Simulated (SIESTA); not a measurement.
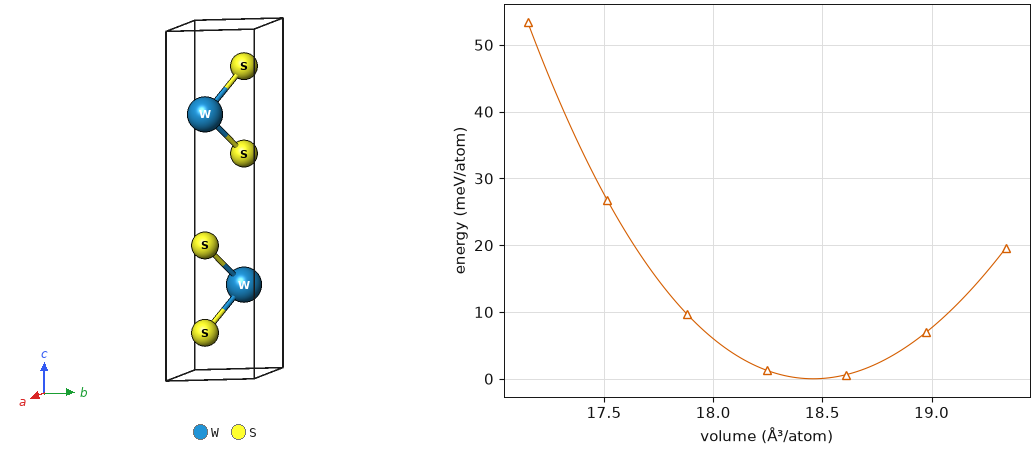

Method: DFT in numerical atomic orbitals with pseudopotentials, no spin polarisation; energies at scaled volumes of the given cell, shape and fractions fixed, counted from the fit's minimum, third-order Birch-Murnaghan fit (SIESTA 5.4.2). Level: vdW-DF-cx.

k mesh 7×7×2; occupations Fermi–Dirac; smearing width 0.05 eV; potentials PseudoDojo 0.4 standard, converted to PSML; program settings basis DZP, mesh cutoff 800 Ry.

Cell as given: a = 3.180 Å, b = 3.180 Å, c = 12.500 Å, α = 90.00°, β = 90.00°, γ = 120.00°; 6 atoms.

**Figure.** Energy against volume for WS₂, space group P6_3/mmc (No. 194). The conventional cell is drawn beside the plot.

A third-order Birch–Murnaghan fit gives V0 = 18.46 Å³/atom, B0 = 162 GPa and B′ = 4.4. The energy is 53.43 meV/atom at volume 17.15 Å³/atom and 19.56 meV/atom at 19.34 Å³/atom; the lowest computed point is at volume 18.61 Å³/atom (0.61 meV/atom), and no other minimum shows.

Keep in mind: short basis over semicore shells; the atomic fractions, and in a volume scan the shape, are frozen while scaling, which makes layered, chain and framework solids too stiff.

Timing: the vdW-DF-cx equation of state behind this (6 atoms in its input) took 14 min on one thread of Arm Neoverse V2. The host was shared with other jobs, which can slow a run.
